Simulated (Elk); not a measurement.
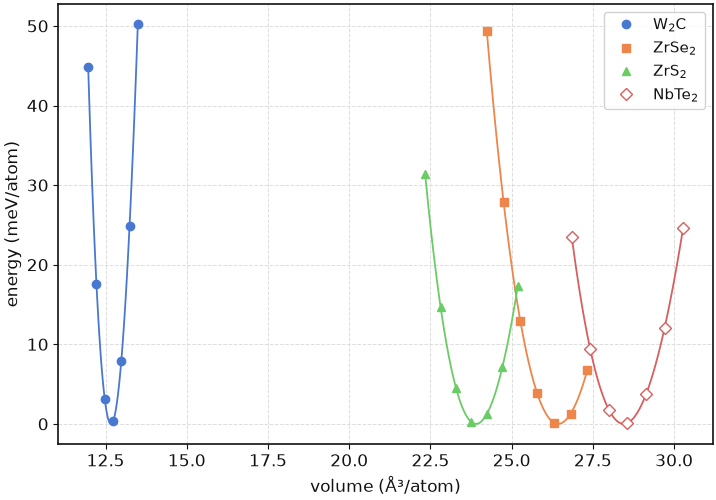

The plot gives the computed energy against volume, with one curve for each compound, for NbTe₂, W₂C, ZrS₂ and ZrSe₂ (all in space group P-3m1 (No. 164)).

Calculation (Elk 11.2.3 (patched build)): all-electron LAPW DFT, no spin polarisation; energies at scaled volumes of the given cell, shape and fractions fixed, counted from the fit's minimum, third-order Birch-Murnaghan fit. Level: PBE.

- occupations: Fermi–Dirac
- smearing width: 0.05 eV
- potentials: APW+lo converged

Settings that differ: W2C: k mesh 10×10×6; ZrSe2: k mesh 8×8×5; ZrS2: k mesh 8×8×5; NbTe2: k mesh 8×8×4.

### Order the curves by fitted equilibrium volume, smallest first.

W₂C 12.667, ZrS₂ 23.902, ZrSe₂ 26.431, NbTe₂ 28.450 Å³/atom.

Caveats: the atomic fractions, and in a volume scan the shape, are frozen while scaling, which makes layered, chain and framework solids too stiff.

The computed values:

W₂C:
```tsv
volume (Å³/atom)	energy (meV/atom)
11.97	44.87
12.22	17.55
12.47	3.14
12.73	0.31
12.98	7.91
13.24	24.87
13.49	50.24
```

ZrSe₂:
```tsv
volume (Å³/atom)	energy (meV/atom)
24.24	49.30
24.75	27.85
25.27	12.92
25.78	3.87
26.30	0.15
26.82	1.28
27.33	6.78
```

ZrS₂:
```tsv
volume (Å³/atom)	energy (meV/atom)
22.34	31.38
22.81	14.68
23.29	4.50
23.76	0.22
24.24	1.27
24.71	7.13
25.19	17.35
```

NbTe₂:
```tsv
volume (Å³/atom)	energy (meV/atom)
26.85	23.54
27.42	9.40
27.99	1.76
28.56	0.11
29.13	3.70
29.71	12.03
30.28	24.58
```

Timing: 4 timed runs behind this (PBE equation of state; inputs of 3 atoms) took 7 to 12 min of wall time each, on 4 threads of various AMD EPYC, Arm Neoverse and Intel Xeon processors. Launch command: `OMP_NUM_THREADS=4 elk`. The hosts were shared, so the times are rough.
